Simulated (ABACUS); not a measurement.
## BeTe: band-structure run

- system: BeTe (F-43m, 2 atoms in the cell)
- method: Kohn-Sham DFT of a periodic cell, PBE, SPMS ONCV 1.0 PBE, no spin polarisation (ABACUS 3.10.1)

The structure derives from an entry of the Crystallography Open Database. It belongs to a series of runs on one base structure; here: bands on the converged density.

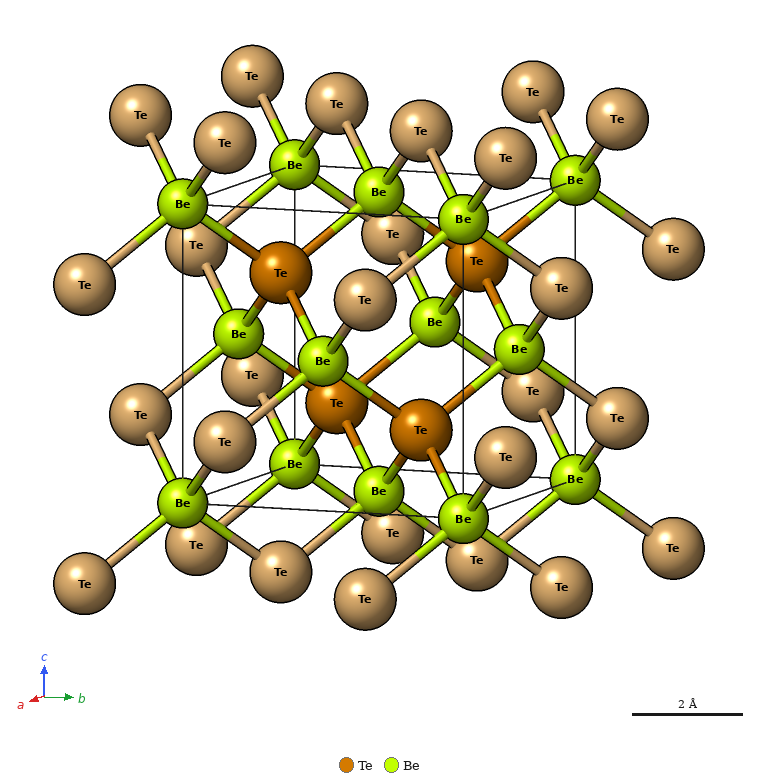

Figure 1. The structure (ball-and-stick view of the cell 4 times as large as that of the calculation, set on its symmetry axes, seen slightly off an axis; neighbours outside the cell are drawn fainter).

Key numbers

| quantity | value |
| --- | --- |
| outcome | converged |
| space group (tolerance 0.01 Å) | F-43m (216) |
| electrons treated | 20 |
| Fermi energy of the self-consistent step | 9.952 eV |
| gap on the band path | 2.17 eV |
| hardware | 4 threads of Intel Xeon (Granite Rapids), 16 GiB of memory available, shared host |
| wall time | 0.55 s (CPU time 1.8 s) |
| peak memory | 0.36 GiB |

Points of doubt noted for this run: home made orbitals.

The input
```
INPUT_PARAMETERS
suffix              BeTe
calculation         nscf
basis_type          lcao
pseudo_dir          ./
orbital_dir         ./
symmetry            -1
dft_functional      pbe
ecutwfc             100.0
pseudo_rcut         10
nspin               1
nbands              20
ks_solver           genelpa
smearing_method     fd
smearing_sigma      0.00367493
scf_thr             1e-07
scf_nmax            100
mixing_type         broyden
mixing_beta         0.7
init_chg            file
out_band            1
```

File STRU
```
ATOMIC_SPECIES
Te 127.6000 52_Te_16_2.3_2.3_pbe_n_v1.0.upf
Be 9.0122 04_Be_4_1.8_1.9_pbe_v1.0.upf

NUMERICAL_ORBITAL
Te_confined-atom_8au_2s2p2d.orb
Be_confined-atom_7au_3s1p.orb

LATTICE_CONSTANT
7.4027593915

LATTICE_VECTORS
0.0000000000 0.7071067812 0.7071067812
0.7071067812 0.0000000000 0.7071067812
0.7071067812 0.7071067812 0.0000000000

ATOMIC_POSITIONS
Cartesian

Te
0.0
1
1.0606601718 1.0606601718 1.0606601718 1 1 1

Be
0.0
1
0.0000000000 0.0000000000 0.0000000000 1 1 1
```

File KPT
```
K_POINTS
12
Line
0.00000000 0.00000000 0.00000000 10 // G
0.50000000 0.00000000 0.50000000 10 // X
0.50000000 0.25000000 0.75000000 10 // W
0.37500000 0.37500000 0.75000000 10 // K
0.00000000 0.00000000 0.00000000 10 // G
0.50000000 0.50000000 0.50000000 10 // L
0.62500000 0.25000000 0.62500000 10 // U
0.50000000 0.25000000 0.75000000 10 // W
0.50000000 0.50000000 0.50000000 10 // L
0.37500000 0.37500000 0.75000000 1 // K
0.62500000 0.25000000 0.62500000 10 // U
0.50000000 0.00000000 0.50000000 1 // X
```

Run as:
```bash
OMP_NUM_THREADS=1 mpirun -np 4 abacus > log
```

Log
```
ABACUS v3.10.1

               Atomic-orbital Based Ab-initio Computation at UStc

 ------------------------------------------------------------------------------------

 READING GENERAL INFORMATION
                           global_out_dir = OUT.BeTe/
                           global_in_card = INPUT
                               pseudo_dir = ./
                              orbital_dir = ./
                                    DSIZE = 4
                                    GSIZE = 1

 READING UNITCELL INFORMATION
                                    ntype = 2
                  lattice constant (Bohr) = 7.40276
              lattice constant (Angstrom) = 3.91737

 READING ATOM TYPE 1
                               atom label = Te
                      L=0, number of zeta = 2
                      L=1, number of zeta = 2
                      L=2, number of zeta = 2
             number of atom for this type = 1

 READING ATOM TYPE 2
                               atom label = Be
                      L=0, number of zeta = 3
                      L=1, number of zeta = 1
             number of atom for this type = 1

                        TOTAL ATOM NUMBER = 2
CARTESIAN COORDINATES ( UNIT =       7.402759391500 Bohr ).
    atom                   x                   y                   z     mag                  vx                  vy                  vz
tauc_Te1            1.0606601718        1.0606601718        1.0606601718  0.0000        0.0000000000        0.0000000000        0.0000000000
tauc_Be1            0.0000000000        0.0000000000        0.0000000000  0.0000        0.0000000000        0.0000000000        0.0000000000

                          Volume (Bohr^3) = 286.857
                             Volume (A^3) = 42.5078

 Lattice vectors: (Cartesian coordinate: in unit of a_0)
                   +0           +0.707107           +0.707107
            +0.707107                  +0           +0.707107
            +0.707107           +0.707107                  +0
 Reciprocal vectors: (Cartesian coordinate: in unit of 2 pi/a_0)
            -0.707107           +0.707107           +0.707107
            +0.707107           -0.707107           +0.707107
            +0.707107           +0.707107           -0.707107
 The esolver type has been set to : ksdft_lcao

                PAO radial cut off (Bohr) = 10

 Read in pseudopotential file is 52_Te_16_2.3_2.3_pbe_n_v1.0.upf
                     pseudopotential type = NC
          exchange-correlation functional = PBE
                 nonlocal core correction = 1
                        valence electrons = 16
                                     lmax = 2
                           number of zeta = 3
                     number of projectors = 6
                           L of projector = 0
                           L of projector = 0
                           L of projector = 1
                           L of projector = 1
                           L of projector = 2
                           L of projector = 2
                PAO radial cut off (Bohr) = 10

 Read in pseudopotential file is 04_Be_4_1.8_1.9_pbe_v1.0.upf
                     pseudopotential type = NC
          exchange-correlation functional = PBE
                 nonlocal core correction = 0
                        valence electrons = 4
                                     lmax = 1
                           number of zeta = 2
                     number of projectors = 4
                           L of projector = 0
                           L of projector = 0
                           L of projector = 1
                           L of projector = 1
     initial pseudo atomic orbital number = 11

 SETUP THE ELECTRONS NUMBER
            electron number of element Te = 16
      total electron number of element Te = 16
            electron number of element Be = 4
      total electron number of element Be = 4
            AUTOSET number of electrons:  = 20
                           occupied bands = 10
                                   NLOCAL = 24
                                   NBANDS = 20
                                   NBANDS = 20
                                   NLOCAL = 24

%%%%%%%%%%%%%%%%%%%%%%%%%%%%%%%%%%%%%%%%%%%%%%%%%%%%%%%%%%%%%%%%%%%%%%%%%%%%%%%%%%%%%%%%%%%%%%%%%%%%%%%%%%
 Warning: the number of valence electrons in pseudopotential > 6 for Te: [Kr] 4d10 5s2 5p4
 Warning: the number of valence electrons in pseudopotential > 2 for Be: [He] 2s2
 Pseudopotentials with additional electrons can yield (more) accurate outcomes, but may be less efficient.
 If you're confident that your chosen pseudopotential is appropriate, you can safely ignore this warning.
%%%%%%%%%%%%%%%%%%%%%%%%%%%%%%%%%%%%%%%%%%%%%%%%%%%%%%%%%%%%%%%%%%%%%%%%%%%%%%%%%%%%%%%%%%%%%%%%%%%%%%%%%%

 SETUP THE PLANE WAVE BASIS
 energy cutoff for charge/potential (unit:Ry) = 400
            fft grid for charge/potential = [ 48, 48, 48 ]
                        fft grid division = [ 4, 4, 4 ]
        big fft grid for charge/potential = [ 12, 12, 12 ]
                                     nbxx = 432
                                     nrxx = 27648

 SETUP PLANE WAVES FOR CHARGE/POTENTIAL
                    number of plane waves = 38781
                         number of sticks = 1507

 PARALLEL PW FOR CHARGE/POTENTIAL
     PROC   COLUMNS(POT)             PW
        1            377           9697
        2            376           9693
        3            377           9695
        4            377           9696
 --------------- sum -------------------
        4           1507          38781
                            number of |g| = 372
                                  max |g| = 554
                                  min |g| = 1.5

----------- Double Check Mixing Parameters Begin ------------
mixing_type: broyden
mixing_beta: 0.7
mixing_gg0: 1
mixing_gg0_min: 0.1
mixing_ndim: 8
----------- Double Check Mixing Parameters End ------------

 SETUP K-POINTS
                                    nspin = 1
                                   nkstot = 102
K-POINTS DIRECT COORDINATES
 KPOINTS    DIRECT_X    DIRECT_Y    DIRECT_Z  WEIGHT
       1  0.00000000  0.00000000  0.00000000  1.0000
       2  0.05000000  0.00000000  0.05000000  1.0000
       3  0.10000000  0.00000000  0.10000000  1.0000
       4  0.15000000  0.00000000  0.15000000  1.0000
       5  0.20000000  0.00000000  0.20000000  1.0000
       6  0.25000000  0.00000000  0.25000000  1.0000
       7  0.30000000  0.00000000  0.30000000  1.0000
       8  0.35000000  0.00000000  0.35000000  1.0000
       9  0.40000000  0.00000000  0.40000000  1.0000
      10  0.45000000  0.00000000  0.45000000  1.0000
      11  0.50000000  0.00000000  0.50000000  1.0000
      12  0.50000000  0.02500000  0.52500000  1.0000
      13  0.50000000  0.05000000  0.55000000  1.0000
      14  0.50000000  0.07500000  0.57500000  1.0000
      15  0.50000000  0.10000000  0.60000000  1.0000
      16  0.50000000  0.12500000  0.62500000  1.0000
      17  0.50000000  0.15000000  0.65000000  1.0000
      18  0.50000000  0.17500000  0.67500000  1.0000
      19  0.50000000  0.20000000  0.70000000  1.0000
      20  0.50000000  0.22500000  0.72500000  1.0000
      21  0.50000000  0.25000000  0.75000000  1.0000
      22  0.48750000  0.26250000  0.75000000  1.0000
      23  0.47500000  0.27500000  0.75000000  1.0000
      24  0.46250000  0.28750000  0.75000000  1.0000
      25  0.45000000  0.30000000  0.75000000  1.0000
      26  0.43750000  0.31250000  0.75000000  1.0000
      27  0.42500000  0.32500000  0.75000000  1.0000
      28  0.41250000  0.33750000  0.75000000  1.0000
      29  0.40000000  0.35000000  0.75000000  1.0000
      30  0.38750000  0.36250000  0.75000000  1.0000
[... 72 further k points ...]

           k-point number in this process = 102
       minimum distributed K point number = 102

[... K-POINTS CARTESIAN COORDINATES: 102 rows ...]

[... K-POINTS DIRECT COORDINATES: 102 rows ...]

 SETUP PLANE WAVES FOR WAVE FUNCTIONS
     energy cutoff for wavefunc (unit:Ry) = 100
              fft grid for wave functions = [ 48, 48, 48 ]
                    number of plane waves = 5961
                         number of sticks = 433

 PARALLEL PW FOR WAVE FUNCTIONS
     PROC   COLUMNS(POT)             PW
        1            109           1492
        2            108           1489
        3            108           1489
        4            108           1491
 --------------- sum -------------------
        4            433           5961

 SET NONLOCAL PSEUDOPOTENTIAL PROJECTORS
 SET NONLOCAL PSEUDOPOTENTIAL PROJECTORS
 max number of nonlocal projetors among all species is 6

 -------------------------------------------
 NONSELF-CONSISTENT
 -------------------------------------------

 SETUP SEARCHING RADIUS FOR PROGRAM TO SEARCH ADJACENT ATOMS
                  longest orb rcut (Bohr) = 8
   longest nonlocal projector rcut (Bohr) = 2.34
                     search radius (Bohr) = 20.7
              searching radius is (Bohr)) = 20.7
         searching radius unit is (Bohr)) = 7.4
                         PeriodicBoundary = 1
                        Radius(unit:lat0) = 2.79
                                   glayer = [ 5, 5, 5 ]
                             glayer_minus = [ 4, 4, 4 ]

Find the coordinate range of the input atom(unit:lat0).
                                  min_tau = [ -5.66, -5.66, -5.66 ]
                                  max_tau = [ 6.72, 6.72, 6.72 ]
                                BoxNumber = [ 9, 9, 9 ]

 SETUP EXTENDED REAL SPACE GRID FOR GRID INTEGRATION
                          real space grid = [ 48, 48, 48 ]
                 big cell numbers in grid = [ 12, 12, 12 ]
             meshcell numbers in big cell = [ 4, 4, 4 ]
                        extended fft grid = [ 16, 16, 16 ]
                dimension of extened grid = [ 45, 45, 45 ]
                            UnitCellTotal = 125
              Atom number in sub-FFT-grid = 2
    Local orbitals number in sub-FFT-grid = 24
                                ParaV.nnr = 10782
                                 init_chg = file
 try to read charge from file
 Read in the charge density: OUT.BeTe//BeTe-CHARGE-DENSITY.restart

 LCAO ALGORITHM --------------- ION=   1  ELEC=   1--------------------------------
[... levels at 102 k points of this process ...]

 Density error is 0.00000000000
----------------------------------------------------------
     Energy           Rydberg                 eV
----------------------------------------------------------
 E_KohnSham     -225.8798851723      -3073.2535019296
 E_KS(sigma->0) -225.8798851723      -3073.2535019296
 E_Harris       -225.8798851723      -3073.2535019296
 E_band         -31.5285105548       -428.9673929980
 E_one_elec     -99.5736857524       -1354.7694970939
 E_Hartree      50.9747080610        693.5464835155
 E_xc           -48.3555447677       -657.9109387349
 E_Ewald        -128.9253627132      -1754.1195496162
 E_entropy(-TS) -0.0000000000        -0.0000000001
 E_descf        0.0000000000         0.0000000000
 E_exx          0.0000000000         0.0000000000
 E_Fermi        0.7344893821         9.9932407165
----------------------------------------------------------

 charge density convergence is achieved
 final etot is -3073.2535019 eV
 EFERMI = 9.9932407165 eV

 STATE ENERGY(eV) AND OCCUPATIONS    NSPIN == 1
 1/102 kpoint (Cartesian) = 0.0000 0.0000 0.0000 (1227 pws)
       1       -91.7803      0.0196078
       2       -27.5450      0.0196078
       3       -27.5450      0.0196078
       4       -27.5450      0.0196078
       5       -27.5215      0.0196078
       6       -27.5215      0.0196078
       7       -3.79615      0.0196078
       8        8.91333      0.0196078
       9        8.91333      0.0196078
      10        8.91333      0.0196078
      11        12.4811    4.81698e-24
      12        12.4811    4.81698e-24
      13        12.4811    4.81698e-24
      14        13.2137    2.08957e-30
      15        18.7272    2.69234e-78
      16        20.0371        0.00000
      17        20.0371        0.00000
      18        22.6525        0.00000
      19        22.6525        0.00000
      20        22.6525        0.00000

 2/102 kpoint (Cartesian) = 0.0000 0.070711 0.0000 (1221 pws)
       1       -91.7803      0.0196078
       2       -27.5450      0.0196078
       3       -27.5448      0.0196078
       4       -27.5448      0.0196078
       5       -27.5216      0.0196078
       6       -27.5215      0.0196078
       7       -3.76186      0.0196078
       8        8.68754      0.0196078
       9        8.76191      0.0196078
      10        8.76191      0.0196078
      11        12.3993    2.47370e-23
      12        12.6853    8.11976e-26
      13        12.6853    8.11976e-26
      14        13.4652    1.36598e-32
      15        18.8186    4.33228e-79
      16        19.5321    2.74849e-85
      17        20.1037        0.00000
      18        22.8844        0.00000
      19        22.8844        0.00000
      20        23.4571        0.00000

 3/102 kpoint (Cartesian) = 0.0000 0.14142 0.0000 (1213 pws)
       1       -91.7803      0.0196078
       2       -27.5451      0.0196078
       3       -27.5442      0.0196078
       4       -27.5442      0.0196078
       5       -27.5218      0.0196078
       6       -27.5212      0.0196078
       7       -3.65991      0.0196078
       8        8.12730      0.0196078
       9        8.39115      0.0196078
      10        8.39115      0.0196078
      11        12.2157    9.73888e-22
      12        13.2154    2.01777e-30
      13        13.2154    2.01777e-30
      14        14.0114    2.46125e-37
      15        18.5991    3.48979e-77
      16        19.1850    2.84586e-82
      17        20.3024        0.00000
      18        23.5083        0.00000
      19        23.5083        0.00000
      20        25.2141        0.00000

 4/102 kpoint (Cartesian) = 0.0000 0.21213 0.0000 (1212 pws)
       1       -91.7803      0.0196078
       2       -27.5453      0.0196078
       3       -27.5434      0.0196078
       4       -27.5434      0.0196078
       5       -27.5220      0.0196078
       6       -27.5209      0.0196078
       7       -3.49332      0.0196078
       8        7.41228      0.0196078
       9        7.93452      0.0196078
      10        7.93452      0.0196078
      11        11.9813    1.05750e-19
      12        13.9375    1.07854e-36
      13        13.9375    1.07854e-36
      14        14.4737    2.37294e-41
      15        17.9717    9.83306e-72
      16        19.6341    3.57047e-86
      17        20.6287        0.00000
      18        24.3907        0.00000
      19        24.3907        0.00000
      20        27.2854        0.00000

 5/102 kpoint (Cartesian) = 0.0000 0.28284 0.0000 (1215 pws)
       1       -91.7803      0.0196078
       2       -27.5456      0.0196078
       3       -27.5422      0.0196078
       4       -27.5422      0.0196078
       5       -27.5223      0.0196078
       6       -27.5204      0.0196078
       7       -3.26766      0.0196078
       8        6.64719      0.0196078
       9        7.47482      0.0196078
      10        7.47482      0.0196078
      11        11.7325    1.53338e-17
      12        14.4146    7.75151e-41
      13        14.7632    7.26356e-44
      14        14.7632    7.26356e-44
      15        17.9531    1.42671e-71
      16        20.2423        0.00000
      17        21.0722        0.00000
      18        25.4230        0.00000
      19        25.4230        0.00000
      20        28.9685        0.00000

 6/102 kpoint (Cartesian) = 0.0000 0.35355 0.0000 (1213 pws)
       1       -91.7803      0.0196078
       2       -27.5458      0.0196078
       3       -27.5410      0.0196078
       4       -27.5410      0.0196078
       5       -27.5227      0.0196078
       6       -27.5199      0.0196078
       7       -2.99229      0.0196078
       8        5.88400      0.0196078
       9        7.05345      0.0196078
      10        7.05345      0.0196078
      11        11.4990    1.63376e-15
      12        13.8367    8.10886e-36
      13        15.6418    1.69654e-51
      14        15.6418    1.69654e-51
      15        18.5636    7.10383e-77
      16        20.9529        0.00000
      17        21.6117        0.00000
      18        26.4582        0.00000
      19        26.4582        0.00000
      20        29.4816        0.00000

[... levels at 96 further k points ...]

 --------------------------------------------
 !FINAL_ETOT_IS -3073.253501929614 eV
 --------------------------------------------

 Output bands in file: OUT.BeTe/BANDS_1.dat
```

Standard output
```
ABACUS
v3.10.1

               Atomic-orbital Based Ab-initio Computation at UStc

%%%%%%%%%%%%%%%%%%%%%%%%%%%%%%%%%%%%%%%%%%%%%%%%%%%%%%%%%%%%%%%%%%%%%%%%%%%%%%%%%%%%%%%%%%%%%%%%%%%%%%%%%
 Warning: the number of valence electrons in pseudopotential > 6 for Te: [Kr] 4d10 5s2 5p4
 Warning: the number of valence electrons in pseudopotential > 2 for Be: [He] 2s2
 Pseudopotentials with additional electrons can yield (more) accurate outcomes, but may be less efficient.
 If you're confident that your chosen pseudopotential is appropriate, you can safely ignore this warning.
%%%%%%%%%%%%%%%%%%%%%%%%%%%%%%%%%%%%%%%%%%%%%%%%%%%%%%%%%%%%%%%%%%%%%%%%%%%%%%%%%%%%%%%%%%%%%%%%%%%%%%%%%

 UNIFORM GRID DIM        : 48 * 48 * 48
 UNIFORM GRID DIM(BIG)   : 12 * 12 * 12
 ---------------------------------------------------------
 ---------------------------------------------------------
 SPIN    KPOINTS         PROCESSORS  THREADS     NBASE
 1       102             4           4           24
 ---------------------------------------------------------
 Use Systematically Improvable Atomic bases
 ---------------------------------------------------------
 ELEMENT ORBITALS        NBASE       NATOM       XC
 Te      2s2p2d-8au      18          1
 Be      3s1p-7au        6           1
 ---------------------------------------------------------
 Initial plane wave basis and FFT box
 ---------------------------------------------------------
 -------------------------------------------
 NONSELF-CONSISTENT :
 -------------------------------------------
 START CHARGE      : file
 ITER       ETOT/eV          EDIFF/eV         DRHO     TIME/s
 GE1     -3.07325350e+03   0.00000000e+00   0.0000e+00   0.16
```
